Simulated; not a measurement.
System: Al₂O₃ (space group R-3c).

Method: plane-wave DFT, no spin polarisation; energies at scaled volumes of the given cell, shape and fractions fixed, counted from the fit's minimum, third-order Birch-Murnaghan fit. All runs: no spin polarisation.

k mesh 7×7×7; occupations Fermi–Dirac; smearing width 0.05 eV; potentials built-in PAW; wave cutoff 420 eV; density cutoff 1680 eV.

Predict the pressure against volume, with one curve for each functional. The cases: rPW86-PBE; revPBE + D4.

The fitted equilibrium volumes, smallest first, are revPBE + D4 8.528, rPW86-PBE 8.911 Å³/atom. The fitted bulk moduli, smallest first, are rPW86-PBE 223.7, revPBE + D4 242.0 GPa. For rPW86-PBE, the pressure falls from 30.29 GPa at volume 7.9917 Å³/atom to −2.45 GPa at 9.0119 Å³/atom, and changes sign near 8.91 Å³/atom. For revPBE + D4, the pressure falls from 17.89 GPa at volume 7.9917 Å³/atom to −11.96 GPa at 9.0119 Å³/atom, and changes sign near 8.53 Å³/atom.

rPW86-PBE:
```
volume (Å³/atom)  pressure (GPa)
          7.9917           30.29
          8.1617           23.43
          8.3318           17.21
          8.5018           11.56
          8.6718            6.44
          8.8419            1.78
          9.0119           -2.45
```

revPBE + D4:
```
volume (Å³/atom)  pressure (GPa)
          7.9917           17.89
          8.1617           11.59
          8.3318            5.89
          8.5018            0.74
          8.6718           -3.93
          8.8419           -8.14
          9.0119          -11.96
```

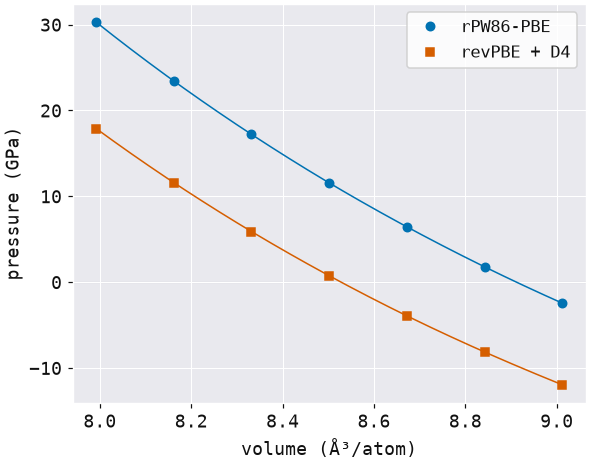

Keep in mind: the functional was run on potentials made for another functional; the atomic fractions, and in a volume scan the shape, are frozen while scaling, which makes layered, chain and framework solids too stiff.

Wall time of the runs with 10 atoms in the input: rPW86-PBE single point (7 runs), 2.8 to 3.4 s each; revPBE+D4 single point (7 runs), 3.1 to 3.8 s each; rPW86-PBE equation of state, 21 s; revPBE+D4 equation of state, 23 s. They ran on 2 threads of Intel Xeon Platinum 8375C (Ice Lake). Each time covers all that its run computed. The hosts were shared, and the program was a development build.
